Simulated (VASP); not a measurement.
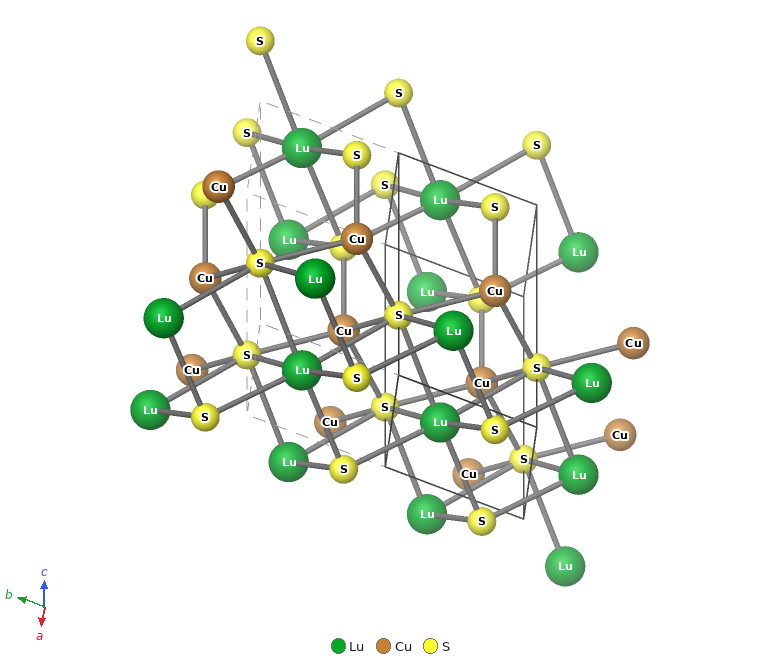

LuCuS₂ (space group P3m1, No. 156). Coordinates: a cell listed in the Materials Project, as set up for an electronic-structure calculation.

Bonds are taken as Cu–S below 2.6 Å and Lu–S below 3.1 Å. Simplification: prune 0- and 1-connected atoms, fold 2-connected ones into links.

Question: What kind of net remains, and which atoms are its nodes?

Answer: A binodal (4,6)-connected, three-periodic net: Cu and S(1c) are 4-connected nodes; Lu and S(1a) are 6-connected nodes, in the ratio 1:1.

Question: Is the net interpenetrated?

Answer: It is a single net, without interpenetration.

Question: How many nodes does the smallest cycle have?

Answer: Four.

The simplified net, drawn on the atoms' positions. Nodes are coloured by topological kind. Short stubs are edges that leave the cut-out.

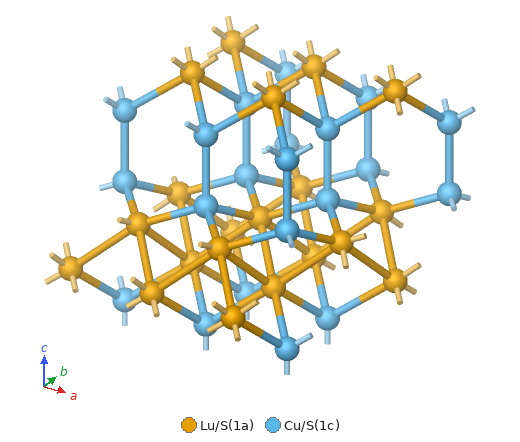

Run time: the PBE single point behind this (4 atoms in its input) took 2.5 min on one MPI rank of Intel Xeon Platinum 8375C (Ice Lake). Command: `mpirun -np 1 vasp_std > vasp.out`. The host was shared, so the time is rough.
